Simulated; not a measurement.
## MoP: single-point calculation

- system: MoP (slab, 6 atoms in the cell)
- method: DFT PBEsol, scalar-relativistic, plane waves, PAW, no spin polarisation

The structure derives from an entry of the Crystallography Open Database. It belongs to a series of runs on one base structure; here: the substrate alone at its places in the stack. Figures and captions count atoms from 1; the log counts them from 0 in places.

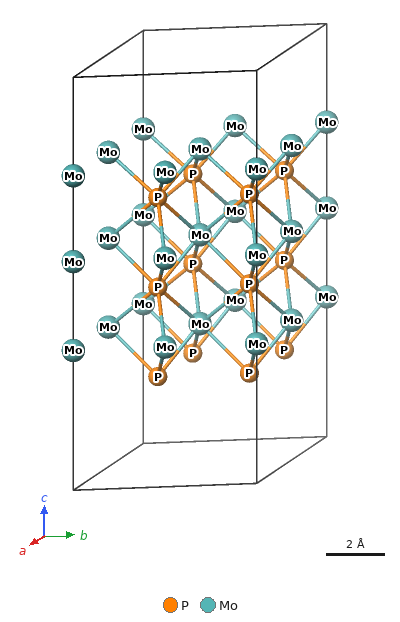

**Figure 1.** The input geometry (ball-and-stick view of the 2 × 2 repeat of the cell, with the vacuum cut short, seen slightly off an axis). An atom can appear more than once, as a periodic image. Near neighbours in the periodic cell (some may lie outside the picture): P has 3 Mo at 2.44 Å; Mo has 6 P at 2.42 to 2.49 Å; P has 6 Mo at 2.34 to 2.49 Å; Mo has 3 P at 2.34 Å.

Input
```yaml
crystal:
  lattice:
    - [3.2062346808, 0.0, 0.0]
    - [-1.6031173404, 2.7766806841, 0.0]
    - [0.0, 0.0, 33.5905553092]
  atoms:
    - { symbol: P, position: [0.3333333333, 0.6666666667, 0.2253588601] }
    - { symbol: Mo, position: [0.0, 0.0, 0.2726088035] }
    - { symbol: P, position: [0.3333333333, 0.6666666667, 0.321330099] }
    - { symbol: Mo, position: [0.0, 0.0, 0.3679618403] }
    - { symbol: P, position: [0.3333333333, 0.6666666667, 0.4176468175] }
    - { symbol: Mo, position: [0.0, 0.0, 0.4600611546] }
basis:
  ecutwfc: 420
kpoints:
  mp_grid: { grid: [12, 12, 1] }
hamiltonian:
  xc: pbesol
scf:
  occupations: { method: gaussian, width: 0.1 }
output:
  forces: true
  stress: true
  eigenvalues: true
  write_density: true
  write_potential: true
  elf: true
  volumetric_format: npy
efield:
  axis: 3
  dipole_correction: true
  ramp_width: 0.04
```

Command:
```bash
dft run input.yaml --threads 4 --pin off --max-ram 10240MiB --backend cpu --events-out ev --progress --plain --runs-dir out
```

Log
```
Engine: dft, x86_64-unknown-linux-gnu
Pseudopotentials: kind: paw
Pseudopotential: P, paw, valence charge 5, recommended cutoff 420 eV (normal), P.paw
Pseudopotential: Mo, paw, valence charge 14, recommended cutoff 420 eV (normal), Mo.paw
Functional definition: PBEsol
  exchange = pbesol_x
  correlation = pbesol_c
Crystal: 6 atoms, lattice volume = 299.046 Å³
Basis set: ecut = 420 eV, 5945 PW (Γ), exchange–correlation on 48×48×450 points (8 copies of the dense FFT grid, shifted against one another)
Bands: 35, of which v1, the nominal top of the filled ones, is band 29 counted from 1 (28 counted from 0)
Symmetry: 6 space group operations
Space group: P3m1 (ITA 156), of the structure as read, at distance tolerance 6.7e-5 Å
k-points: 19 of 144 (time reversal used)
Non-local potential: P, projectors of the file, l = 0: 2, l = 1: 2, l = 2: 2
Non-local potential: Mo, projectors of the file, l = 0: 3, l = 1: 2, l = 2: 2, l = 3: 1
PAW form: soft (Blöchl's): semilocal exchange-correlation on the pseudo side does not see the compensation charge
PAW frozen core: P, regenerated for the run's functional, and the local potential with it (the file was generated under x = pbe(κ = 0.804, μ = 0.2195149727645171), c = pbe(β = 0.06672455060314922))
PAW frozen core: Mo, regenerated for the run's functional, and the local potential with it (the file was generated under x = pbe(κ = 0.804, μ = 0.2195149727645171), c = pbe(β = 0.06672455060314922))
PAW one-centre angular grid: P, 110 points (default); XC on 64 Gauss nodes
PAW one-centre angular grid: Mo, 590 points (default); XC on 64 Gauss nodes
Initial density: superposition of atomic densities (neutral atoms: chi_scale 0, normalization atom), corrected by the library's trained network
Initial wavefunctions: pseudopotential atomic-orbital guess
Functional: x = pbesol(κ = 0.804, μ = 0.12345679012345678), c = pbesol(β = 0.046)
SCF iter   1: F=—  HF=-16913.795380 eV  |F-HF|=—  |Δ(HF+E_count)|=         —  Δρ=1.14e-2  dr2=1.00e1  ethr=1.77e-3  p=0.016 e·Å  D=9.81e-3 V/Å  ΔV_dip=-0.33 eV  dr2_dipole=3.56e0  V_vac-E_F(+/−)=4.81/5.14 eV  ⟨swp⟩=9.1  Hψ=3799  notcnv=0
efield: sawtooth ramp at fractional position 0.8227 (placed from the atoms, in the widest stretch of the axis that holds none; the zero of the levels goes with the place), width 0.0400; the density the first Hamiltonian is built on has a dipole p = 0.016 e·Å; the dipole correction subtracts the counter field D = 9.81e-3 V/Å, which shifts the + side's vacuum level by -0.33 eV against the − side's; the planar-averaged density in the ramp window peaks in size at 4.6e-6 e/Å³
preconditioner: auto → LDOS  [metal: Δε(μ)=0.026 eV  Ē_g=6.171 eV  σ=0.100 eV  W_gap=0.15  n_scr=22 (ndim 8)  ℏωp=12.3 eV  f_vac=0.646  D(μ)=4.86/eV (n_scr^D=18)  β→1.0]
SCF iter   2: F=—  HF=-16913.678184 eV  |F-HF|=—  |Δ(HF+E_count)|=   1.17e-1  Δρ=4.31e-3  dr2=4.97e-1  ethr=1.77e-3  p=0.074 e·Å  D=4.50e-2 V/Å  ΔV_dip=-1.51 eV  dr2_dipole=1.59e-1  V_vac-E_F(+/−)=4.18/5.69 eV  ⟨swp⟩=2.1  Hψ=911  notcnv=0  defer=20
SCF iter   3: F=—  HF=-16913.664501 eV  |F-HF|=—  |Δ(HF+E_count)|=   1.37e-2  Δρ=1.33e-3  dr2=1.22e-2  ethr=8.72e-4  p=0.069 e·Å  D=4.17e-2 V/Å  ΔV_dip=-1.40 eV  dr2_dipole=7.04e-4  V_vac-E_F(+/−)=4.25/5.66 eV  ⟨swp⟩=2.1  Hψ=804  notcnv=0  defer=20
SCF iter   4: F=—  HF=-16913.664179 eV  |F-HF|=—  |Δ(HF+E_count)|=   3.22e-4  Δρ=3.29e-4  dr2=1.67e-3  ethr=2.13e-5  p=0.069 e·Å  D=4.20e-2 V/Å  ΔV_dip=-1.41 eV  dr2_dipole=3.70e-4  V_vac-E_F(+/−)=4.24/5.65 eV  ⟨swp⟩=2.2  Hψ=971  notcnv=0  defer=19
SCF iter   5: F=—  HF=-16913.664214 eV  |F-HF|=—  |Δ(HF+E_count)|=   3.49e-5  Δρ=9.63e-5  dr2=7.68e-5  ethr=2.92e-6  p=0.070 e·Å  D=4.22e-2 V/Å  ΔV_dip=-1.42 eV  dr2_dipole=8.69e-6  V_vac-E_F(+/−)=4.24/5.66 eV  ⟨swp⟩=2.4  Hψ=931  notcnv=0  defer=19
SCF iter   6: F=—  HF=-16913.663978 eV  |F-HF|=—  |Δ(HF+E_count)|=   2.36e-4  Δρ=3.52e-5  dr2=1.73e-5  ethr=1.35e-7  p=0.070 e·Å  D=4.23e-2 V/Å  ΔV_dip=-1.42 eV  dr2_dipole=3.65e-7  V_vac-E_F(+/−)=4.24/5.66 eV  ⟨swp⟩=2.9  Hψ=1239  notcnv=0  defer=10
SCF iter   7: F=—  HF=-16913.663978 eV  |F-HF|=—  |Δ(HF+E_count)|=   6.01e-7  Δρ=1.50e-5  dr2=3.53e-6  ethr=3.04e-8  p=0.070 e·Å  D=4.23e-2 V/Å  ΔV_dip=-1.42 eV  dr2_dipole=1.74e-8  V_vac-E_F(+/−)=4.24/5.66 eV  ⟨swp⟩=2.6  Hψ=1005  notcnv=0  defer=10
SCF iter   8: F=—  HF=-16913.663979 eV  |F-HF|=—  |Δ(HF+E_count)|=   2.59e-7  Δρ=5.66e-6  dr2=5.12e-7  ethr=6.20e-9  p=0.070 e·Å  D=4.23e-2 V/Å  ΔV_dip=-1.42 eV  dr2_dipole=1.16e-7  V_vac-E_F(+/−)=4.24/5.66 eV  ⟨swp⟩=1.7  Hψ=715  notcnv=0  defer=10
SCF iter   9: F=-16913.663979 eV  HF=-16913.663979 eV  |F-HF|=3.09e-8  |Δ(HF+E_count)|=   1.05e-7  Δρ=2.19e-6  dr2=6.85e-8  ethr=1.75e-10  p=0.070 e·Å  D=4.23e-2 V/Å  ΔV_dip=-1.42 eV  dr2_dipole=2.33e-8  V_vac-E_F(+/−)=4.24/5.66 eV  ⟨swp⟩=19.1  Hψ=6072  notcnv=0
SCF 1 converged in 9 iterations: F = -16913.663979 eV  dr2 = 6.85e-8
  greatest PAW one-centre occupation: 0.999 electrons in one spin orbital (limit 2), on the Mo atom at site 1 (counted from 0), in its partial waves of l = 0
WARN: The output density's exchange-correlation potential varies sharply where the density is thin. Do not read a vacuum level from v_tot or v_xc, or from such a field of the output density. On a cell that repeats whose density bears no net charge and no dipole along the vacuum's axis use v_es (v_loc + v_h of the components); under efield.dipole_correction with no amplitude use v_es + v_field, which holds any external_charges[].barrier, or the levels of the report's work_function block, which leave it out; under a non-zero efield.amplitude the vacuum is tilted and has no level; on a cell that repeats and bears such a dipole with no correction it is tilted too, and efield.dipole_correction with no amplitude gives each side of its ramp a level where efield: is served; in a cell that repeats whose density bears a net charge (total_charge, or a fill off its count) it is curved and has none; of a slab under crystal.periodic whose density bears no net charge use v_es, which has a level on each side, short of where the two are joined; of another it falls or rises all the way out and has none; of a slab beside external_charges read slab_vacuum_level instead, which it has where they leave it neutral. The grid or the basis barely resolves most such structure, and the values can differ between equally converged runs; as a rule a tighter scf.convergence.dr2_threshold does not remove it. Where the density itself ripples (under the LDA too) a higher basis.ecutwfc lessens it. The files hold the spikes' plane waves up to the density's cutoff. Files: v_tot_of_output_density and the like, and their columns of v_z.tsv (output.write_potential); v_xc_of_output_density and the like, and their columns of v_comp_z.tsv (output.write_potential_components). Measured: with its Gaussian average of σ = 0.25 Å subtracted twice, the exchange-correlation potential is over 0.1 eV at 2 of the grid points where the equally averaged density (valence and model cores) is under 1e-3 e/Å³, and 0.101 eV at the most among them, at an averaged density of 8.7e-10 e/Å³. The input density's (outcome.potential() and, of a run that writes arrays, v_tot and v_xc) is over 0.1 eV, so measured, at 76 points of its own thin density, 0.128 eV at the most. See output.write_potential in the manual, Limitations
SCF converged after 9 iterations
Free energy (F): -16913.663979 eV
Harris-Foulkes:  -16913.663979 eV  (|F-HF|=3.09e-8)
Internal energy: -16913.640625 eV  (E = F + TS)
E sigma→0 (E₀):  -16913.652302 eV
Entropy (-TS):   -0.023353 eV (-3.892 meV/atom)
Fermi energy:    1.355957 eV
Dipole field:    D = 0.042131 V/Å  (p = 0.069627 e·Å, saw-weighted, corrected)
Work function:   Φ+ = 4.2384 eV   Φ− = 5.6536 eV
Levels:          The Fermi level and band energies are counted from a zero that moves with the ramp; work functions are not
--- Per-component energies (eV) ---
  E_band       = -1067.725895
  E_kinetic    = 1541.842191
  E_local      = -99104.185501  (includes V_loc(G=0)·N_el)
  E_nonlocal   = 536.479141
  E_hartree    = 48644.173745
  E_xc         = -732.302351
  E_vxc        = -870.178284  (∫ρ·V_xc dr)
  E_paw        = -11094.477296  (= ΣΔE_a)
  E_vpaw       = -459.001067  (= ΣTr[D̂ρ^β])
  E_aug_tail   = 0.000132  (compensation charges beyond the density's cutoff)
  E_efield     = 0.001467  (sawtooth field / dipole correction)
  E_vefield    = -0.982116  (∫n·V_field dr)
  E_ewald      = 43294.061660
  E_core_change = 0.766186  (= ΣΔE_core)
  E_smearing   = -0.023353  (= −TS)
  E_closure    = 0.000000  (closes the sum)
  Σ components = -16913.663979   (vs F -16913.663979, Δ=0.00e0)
--- Forces (eV/Å), atoms counted from 1 ---
  atom   1  P      0.00000000     0.00000000    -0.05781756
  atom   2  Mo     0.00000000    -0.00000000     0.09710057
  atom   3  P      0.00000000    -0.00000000    -0.03244389
  atom   4  Mo     0.00000000    -0.00000000     0.15634923
  atom   5  P      0.00000000    -0.00000000     0.28802602
  atom   6  Mo    -0.00000000    -0.00000000    -0.45113915
  max |Σ_I F_I| component: 7.52e-5 eV/Å
--- Stress (GPa, compression-positive) ---
       -2.479219      -0.000000      -0.000000
       -0.000000      -2.479219      -0.000000
       -0.000000       0.000000      -0.481079
  P = ⅓ Tr σ = -1.8132 GPa (-18.132 kbar)
--- Band table (eV; the first three rows and the last of 19) ---
  k-point 0: bands = ["-59.7427", "-59.4701", "-59.4588", "-34.1141", "-33.7996", "-33.6961", "-33.6961", "-33.6727", "-33.4432", "-33.4432", "-33.3575", "-33.3575", "-12.0320", "-10.9471", "-9.5035", "-5.5077", "-3.7510", "-2.6809", "-1.6615", "-1.6615", "-1.3034", "-1.3034", "-0.4809", "-0.4809", "0.1178", "0.1178", "0.6230", "0.8170", "0.8170", "0.9208", "1.7133", "1.8321", "1.8321", "2.8244", "5.1562"]
  k-point 1: bands = ["-59.7404", "-59.4679", "-59.4566", "-34.1094", "-33.7963", "-33.7200", "-33.7016", "-33.6687", "-33.4670", "-33.4487", "-33.3800", "-33.3628", "-11.9128", "-10.8640", "-9.4328", "-5.3801", "-3.6590", "-2.6645", "-1.8756", "-1.5917", "-1.5757", "-1.3718", "-0.6597", "-0.4068", "-0.1397", "0.1031", "0.1963", "0.7985", "0.8717", "1.3230", "1.3523", "1.7935", "2.3727", "3.1767", "4.9398"]
  k-point 2: bands = ["-59.7342", "-59.4620", "-59.4503", "-34.0965", "-33.7915", "-33.7806", "-33.7167", "-33.6576", "-33.5314", "-33.4637", "-33.4412", "-33.3773", "-11.5709", "-10.6339", "-9.2254", "-5.0421", "-3.4600", "-2.9845", "-2.2542", "-1.9635", "-1.6505", "-1.3840", "-1.0928", "-0.6489", "-0.3299", "-0.2128", "0.4679", "0.4905", "0.8799", "1.4092", "1.7188", "1.7311", "2.9135", "3.7903", "4.6581"]
  k-point 18: bands = ["-59.7042", "-59.4334", "-59.4204", "-34.0340", "-33.9563", "-33.9225", "-33.7417", "-33.7009", "-33.6683", "-33.6044", "-33.6013", "-33.5755", "-9.3243", "-9.3092", "-7.5759", "-5.1642", "-4.5367", "-4.3858", "-3.7846", "-3.0527", "-2.9086", "-2.7095", "-1.1659", "-0.2367", "-0.0491", "0.0641", "0.3438", "0.3799", "1.9677", "2.2724", "2.6510", "3.0732", "3.2422", "3.6537", "4.5045"]
```

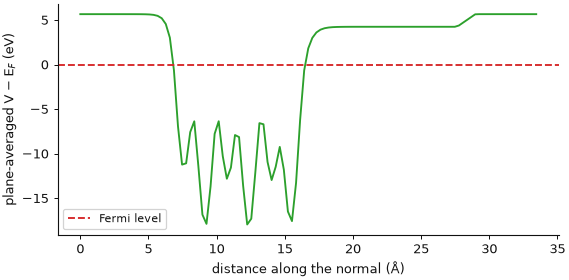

**Figure 2.** Plane average of the electrostatic potential energy of an electron across the cell, from the Fermi level. The vacuum level lies 4.24 eV above the Fermi level on the upper side and 5.65 eV on the lower.

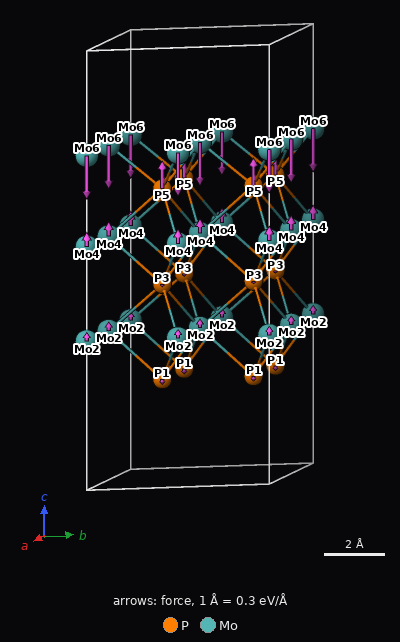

**Figure 3.** Forces on the atoms as pink arrows (ball-and-stick view of the 2 × 2 repeat of the cell, with the vacuum cut short, seen slightly off an axis; atoms are numbered from 1 in the order of the input). The largest act on Mo6 (0.45 eV/Å); P5 (0.29 eV/Å); Mo4 (0.16 eV/Å). The geometry is not a stationary point of this energy.

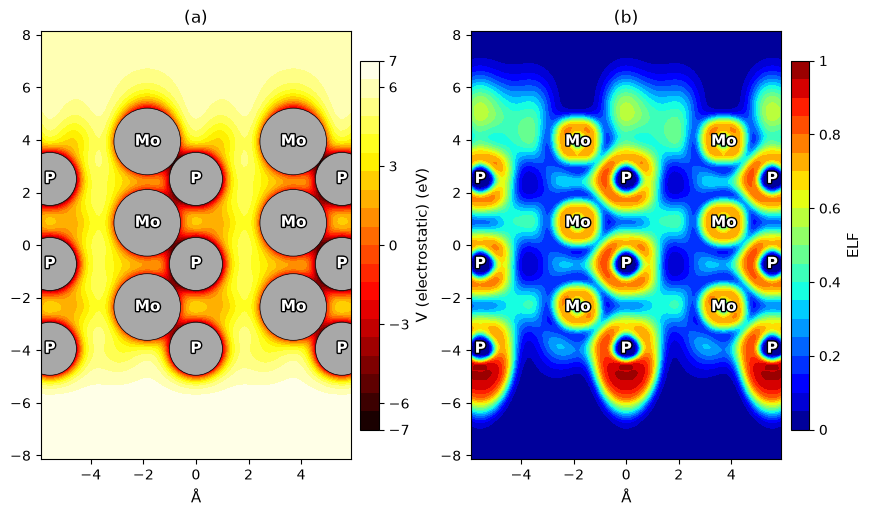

**Figure 4.** (a) electrostatic potential energy of an electron; (b) ELF on the (110) plane of the calculation cell, a cut from vacuum to vacuum. Grey discs, where drawn, cover atomic cores. Mo–P (2.34 Å): the ELF is about 0.45 at the midpoint. Mo–P (2.42 Å): the ELF is about 0.45 at the midpoint. Mo–P (2.47 Å): the ELF is about 0.40 at the midpoint. The strong features right at Mo lie inside the PAW spheres (semicore, d or f shells) and say nothing about bonding. The plotted fields are those of the smooth pseudo-waves, so they aren't physical inside the PAW spheres.

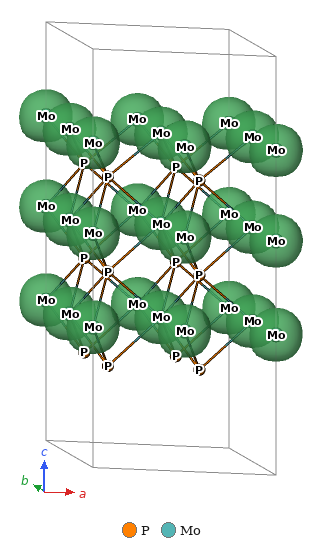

**Figure 5.** Isosurface of the valence pseudo-density at 1 e/Å³ (green), seen slightly off an axis. Sticks mark near contacts. At this value the density breaks into separate islands; it holds about 50 % of the electrons treated as valence (semicore included). It is pinched off along the Mo–P (2.34 Å), Mo–P (2.42 Å) and Mo–P (2.47 Å) contacts. On the grid the lowest density along these lines, outside the cores, is 0.66 e/Å³ (Mo–P, 2.34 Å), 0.57 e/Å³ (Mo–P, 2.42 Å) and 0.5 e/Å³ (Mo–P, 2.47 Å).

Results in brief

- outcome: converged
- electrons treated: 57
- free energy: −16913.6640 eV
- work function, top face: 4.24 eV
- work function, bottom face: 5.65 eV
- Fermi energy: 1.356 eV
- gap on the k-point mesh: none (metallic)
- work function (upper face): 4.24 eV
- largest force (length of the vector): 0.451 eV/Å
- hardware: 4 threads of AMD EPYC (Zen 5), 32 GiB of memory available, shared host
- wall time: 2.1 s (CPU time 7.7 s)
- peak memory: 0.71 GiB

Remarks

Warnings of the run: the exchange-correlation potential is rough where the density is thin.
